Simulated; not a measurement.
# Run report: ZnSe, geometry relaxation (part 2 of 2)

Continued. System: ZnSe (slab, 6 atoms in the cell). Method: DFT PBEsol, scalar-relativistic, plane waves, PAW, no spin polarisation; cutoff 420 eV, 7×7×1 k-mesh, Gaussian smearing of 0.05 eV. The structure derives from an entry of the Crystallography Open Database. The input holds or restrains some coordinates. It belongs to a series of runs on one base structure; here: clean slab, lower half held.

Geometry of the input (Å; fractional positions):
```
3.9833  0.0000  0.0000
0.0000  3.9833  0.0000
0.0000  0.0000  24.0415
Se 0.0000  0.5000  0.3536
Zn 0.5000  0.5000  0.4121
Se 0.5000  0.0000  0.4707
Zn 0.0000  0.0000  0.5293
Se 0.0000  0.5000  0.5879
Zn 0.5000  0.5000  0.6464
```

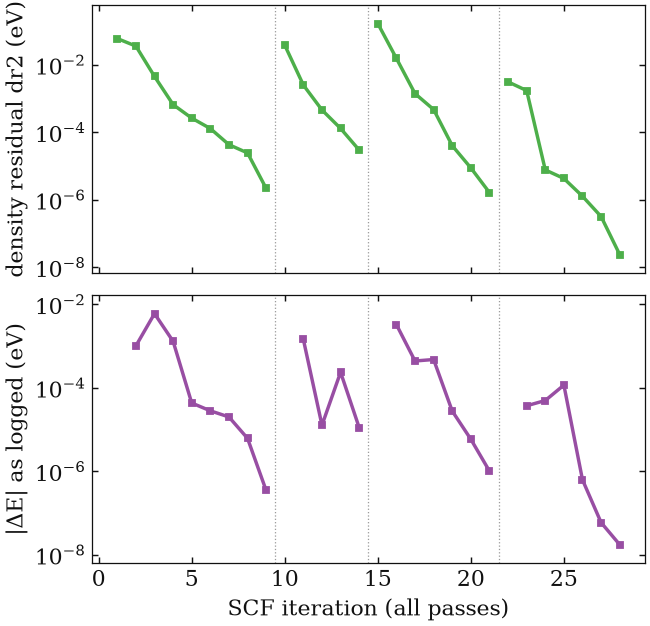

Fig. 1: Convergence of the self-consistent field: density residual dr2 and size of the energy change against the SCF iteration. The dotted lines part the SCF passes of the relaxation: geometry steps, rejected trials and re-solves on a re-selected basis. The passes take 9, 5, 7 and 7 iterations.

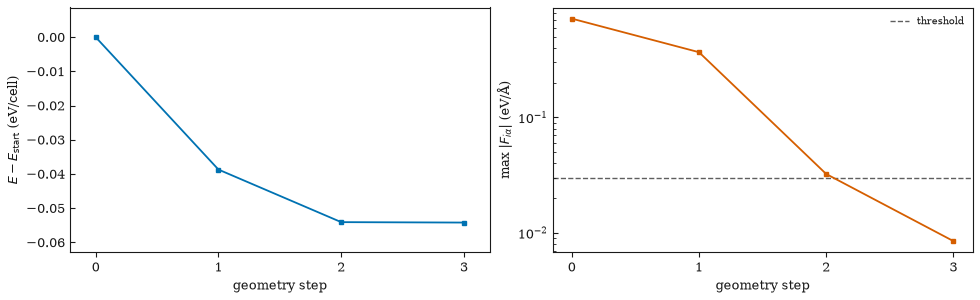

Fig. 2: Progress of the restrained relaxation, step by step (the first geometry is step 0 here and step 1 in the log).

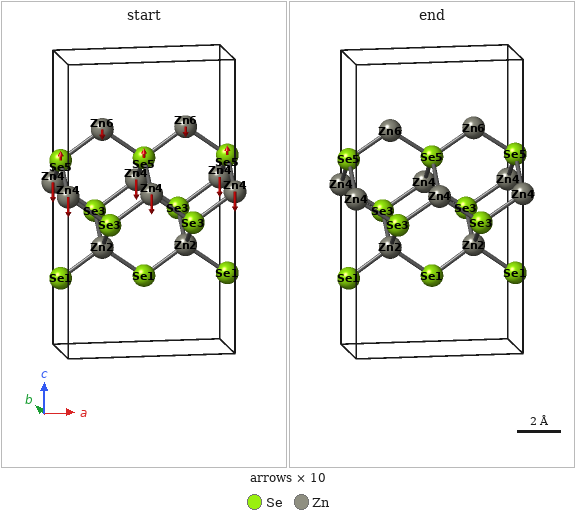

Fig. 3: Before (left) and after (right) the restrained relaxation, at one scale (ball-and-stick view of the 2 × 1 repeat of the cell, with the vacuum cut short, seen slightly off an axis). The red arrows give the displacements, magnified 10 times. The atom that moves furthest is Zn4 (0.097 Å). By element the largest moves are Zn 0.097 Å, Se 0.045 Å. The lattice vectors keep their values. Among the contacts that change: Zn4–Se5 2.439 → 2.524 Å, Se3–Zn4 2.439 → 2.385 Å, Se5–Zn6 2.439 → 2.385 Å. Among the angles that change: Se5–Zn4–Se5 109.5° → 104.2°, Zn4–Se5–Zn4 109.5° → 104.2°, Se3–Zn4–Se3 109.5° → 113.3°. Over 3 geometry steps the energy falls by 54.2 meV per cell of the calculation. Largest force component left free by the constraints: 0.72 eV/Å at the start, 0.0085 eV/Å at the end. (Atoms are counted from 1 in the order of the input.)

```
SCF converged after 7 iterations
Free energy (F): -26115.969762 eV
Harris-Foulkes:  -26115.969762 eV  (|F-HF|=2.11e-8)
Internal energy: -26115.966499 eV  (E = F + TS)
E sigma→0 (E₀):  -26115.968131 eV
Entropy (-TS):   -0.003264 eV (-0.544 meV/atom)
Fermi energy:    -0.686839 eV
Dipole field:    D = 0.104460 V/Å  (p = 0.220207 e·Å, saw-weighted, corrected)
Work function:   Φ+ = 3.9328 eV   Φ− = 6.4442 eV
Levels:          The Fermi level and band energies are counted from a zero that moves with the ramp; work functions are not
--- Per-component energies (eV) ---
  E_band       = -1825.626047
  E_kinetic    = 746.363359
  E_local      = -81766.335421  (includes V_loc(G=0)·N_el)
  E_nonlocal   = 67.507479
  E_hartree    = 40053.276879
  E_xc         = -713.580232
  E_vxc        = -447.022148  (∫ρ·V_xc dr)
  E_paw        = -10975.357991  (= ΣΔE_a)
  E_vpaw       = -533.676242  (= ΣTr[D̂ρ^β])
  E_aug_tail   = -0.002853  (compensation charges beyond the density's cutoff)
  E_efield     = 0.011501  (sawtooth field / dipole correction)
  E_vefield    = 1.015556  (∫n·V_field dr)
  E_ewald      = 26466.733363
  E_core_change = 5.417416  (= ΣΔE_core)
  E_smearing   = -0.003264  (= −TS)
  E_closure    = 0.000000  (closes the sum)
  Σ components = -26115.969762   (vs F -26115.969762, Δ=0.00e0)
--- Forces (eV/Å), atoms counted from 1 ---
  atom   1  Se     0.00000000     0.00000000     0.50557685
  atom   2  Zn     0.00000000     0.00000000    -0.95243197
  atom   3  Se     0.00000000     0.00000000     0.44503762
  atom   4  Zn     0.00000000     0.00000000     0.00848685
  atom   5  Se     0.00000000     0.00000000     0.00148845
  atom   6  Zn     0.00000000     0.00000000    -0.00814026
  max |Σ_I F_I| component: 1.75e-5 eV/Å
--- Band table (eV; the first three rows and the last of 16) ---
  k-point 0: bands = ["-49.0954", "-49.0939", "-49.0672", "-49.0460", "-49.0450", "-48.3218", "-48.3216", "-48.3061", "-48.3023", "-48.2981", "-47.3661", "-47.3416", "-47.3113", "-47.2222", "-47.2165", "-15.0163", "-14.2188", "-12.4607", "-8.6007", "-8.5598", "-8.3173", "-8.3075", "-8.2564", "-8.1539", "-8.0860", "-8.0777", "-7.9751", "-7.8452", "-7.1972", "-7.1123", "-7.0529", "-6.9027", "-6.8189", "-5.9223", "-4.2114", "-3.6495", "-3.4421", "-2.5766", "-2.3379", "-2.1436", "-0.9675", "-0.6901", "-0.4005", "1.1979", "1.6610", "2.1048", "2.6938", "3.3192", "3.6590", "4.2583", "4.6293"]
  k-point 1: bands = ["-49.0954", "-49.0939", "-49.0672", "-49.0460", "-49.0450", "-48.3218", "-48.3216", "-48.3061", "-48.3023", "-48.2980", "-47.3661", "-47.3416", "-47.3114", "-47.2222", "-47.2165", "-14.9546", "-14.1764", "-12.4347", "-8.5986", "-8.5466", "-8.3279", "-8.2944", "-8.2612", "-8.1522", "-8.1006", "-8.0374", "-7.9542", "-7.8533", "-7.1867", "-7.0727", "-7.0500", "-6.8990", "-6.8304", "-5.8739", "-4.6847", "-3.5606", "-3.5555", "-3.2946", "-2.5347", "-1.5300", "-1.0625", "-0.9701", "-0.5140", "1.4440", "1.7580", "2.7361", "3.0043", "3.4554", "3.5153", "4.2632", "4.7833"]
  k-point 2: bands = ["-49.0954", "-49.0938", "-49.0672", "-49.0461", "-49.0449", "-48.3217", "-48.3216", "-48.3061", "-48.3023", "-48.2979", "-47.3660", "-47.3417", "-47.3114", "-47.2222", "-47.2165", "-14.8061", "-14.0799", "-12.3767", "-8.5939", "-8.5214", "-8.3464", "-8.2717", "-8.2693", "-8.1484", "-8.0938", "-7.9714", "-7.8996", "-7.8709", "-7.1403", "-7.0436", "-6.9832", "-6.8963", "-6.8555", "-5.9445", "-5.4309", "-4.4837", "-3.4600", "-3.3205", "-2.4488", "-1.6314", "-1.3215", "-0.9862", "-0.6335", "1.3000", "1.8820", "2.6997", "3.0202", "3.9218", "4.4287", "4.9818", "5.1764"]
  k-point 15: bands = ["-49.0955", "-49.0937", "-49.0672", "-49.0461", "-49.0446", "-48.3217", "-48.3214", "-48.3062", "-48.3024", "-48.2978", "-47.3658", "-47.3417", "-47.3114", "-47.2223", "-47.2163", "-14.3767", "-13.7088", "-12.0304", "-8.4865", "-8.4200", "-8.2979", "-8.2884", "-8.2574", "-8.0473", "-8.0330", "-7.9179", "-7.8208", "-7.7923", "-7.0740", "-6.9955", "-6.9410", "-6.8261", "-6.7378", "-6.2900", "-6.1357", "-5.4984", "-4.4817", "-4.2053", "-3.7015", "-3.0202", "-1.7617", "-1.7271", "-0.2637", "0.3638", "2.2961", "2.5537", "3.6828", "3.7444", "4.5737", "5.2071", "5.7850"]
--- Relaxed structure (4 steps of the walk, 4 accepted, 0 SCFs on fresh bases) ---
  F+E_penalty+E_count = -26115.96976239 eV   max|allowed force component| = 8.487e-3 eV/Å
  atoms:
    - { symbol: Se, position: [0.0, 0.5, 0.3535553021999999] }
    - { symbol: Zn, position: [0.5, 0.5, 0.41213318129999993] }
    - { symbol: Se, position: [0.5, 0.0, 0.47071106039999994] }
    - { symbol: Zn, position: [0.0, 0.0, 0.5252682516222525] }
    - { symbol: Se, position: [0.0, 0.5, 0.5897382203407967] }
    - { symbol: Zn, position: [0.5, 0.5, 0.6443238838255554] }
```

Trajectory as extended XYZ (Å, eV, eV/Å), 4 frames, from step=1 to step=4:
```
6
Lattice="3.9833 0.0000 0.0000 0.0000 3.9833 0.0000 0.0000 0.0000 24.0415" Properties=species:S:1:pos:R:3:forces:R:3 step=1 energy=-26115.91556
Se    0.0000    1.9916    8.5000    0.0000   0.0000   0.4466
Zn    1.9916    1.9916    9.9083    0.0000   0.0000  -0.7992
Se    1.9916    0.0000   11.3166    0.0000   0.0000   0.6907
Zn    0.0000    0.0000   12.7249    0.0000   0.0000  -0.7166
Se    0.0000    1.9916   14.1332    0.0000   0.0000   0.6203
Zn    1.9916    1.9916   15.5415    0.0000   0.0000  -0.2420
6
Lattice="3.9833 0.0000 0.0000 0.0000 3.9833 0.0000 0.0000 0.0000 24.0415" Properties=species:S:1:pos:R:3:forces:R:3 step=2 energy=-26115.95427
Se    0.0000    1.9916    8.5000    0.0000   0.0000   0.4723
Zn    1.9916    1.9916    9.9083    0.0000   0.0000  -0.8722
Se    1.9916    0.0000   11.3166    0.0000   0.0000   0.5342
Zn    0.0000    0.0000   12.6709    0.0000   0.0000  -0.3399
Se    0.0000    1.9916   14.1414    0.0000   0.0000   0.3669
Zn    1.9916    1.9916   15.5107    0.0000   0.0000  -0.1613
6
Lattice="3.9833 0.0000 0.0000 0.0000 3.9833 0.0000 0.0000 0.0000 24.0415" Properties=species:S:1:pos:R:3:forces:R:3 step=3 energy=-26115.96964
Se    0.0000    1.9916    8.5000    0.0000   0.0000   0.5075
Zn    1.9916    1.9916    9.9083    0.0000   0.0000  -0.9548
Se    1.9916    0.0000   11.3166    0.0000   0.0000   0.4569
Zn    0.0000    0.0000   12.6302    0.0000   0.0000  -0.0168
Se    0.0000    1.9916   14.1777    0.0000   0.0000  -0.0252
Zn    1.9916    1.9916   15.4808    0.0000   0.0000   0.0324
6
Lattice="3.9833 0.0000 0.0000 0.0000 3.9833 0.0000 0.0000 0.0000 24.0415" Properties=species:S:1:pos:R:3:forces:R:3 step=4 energy=-26115.96976
Se    0.0000    1.9916    8.5000    0.0000   0.0000   0.5056
Zn    1.9916    1.9916    9.9083    0.0000   0.0000  -0.9524
Se    1.9916    0.0000   11.3166    0.0000   0.0000   0.4450
Zn    0.0000    0.0000   12.6282    0.0000   0.0000   0.0085
Se    0.0000    1.9916   14.1782    0.0000   0.0000   0.0015
Zn    1.9916    1.9916   15.4905    0.0000   0.0000  -0.0081
```

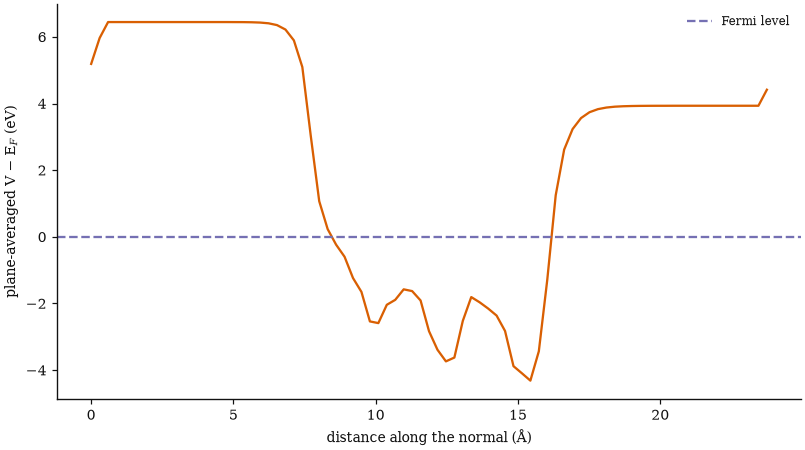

Fig. 4: Plane average of the electrostatic potential energy of an electron across the cell, from the Fermi level. The vacuum level lies 3.93 eV above the Fermi level on the upper side and 6.44 eV on the lower.

Summary:

| quantity | value |
| --- | --- |
| outcome | converged under the restraints of the input |
| electrons treated | 84 |
| free energy | −26115.9698 eV |
| vacuum level above the Fermi level, top face | 3.93 eV |
| vacuum level above the Fermi level, bottom face | 6.44 eV |
| Fermi energy | −0.687 eV |
| gap on the k-point mesh | 0.04 eV |
| final volume | 381.45 Å³ |
| vacuum level above the Fermi level (upper face) | 3.93 eV |
| largest force (length of the vector) at the end, held atoms and coordinates included | 0.952 eV/Å |
| hardware | 2 threads of AMD EPYC (Zen 5), 16 GiB of memory available, shared host |
| wall time | 23 s (CPU time 44 s) |
| peak memory | 0.76 GiB |
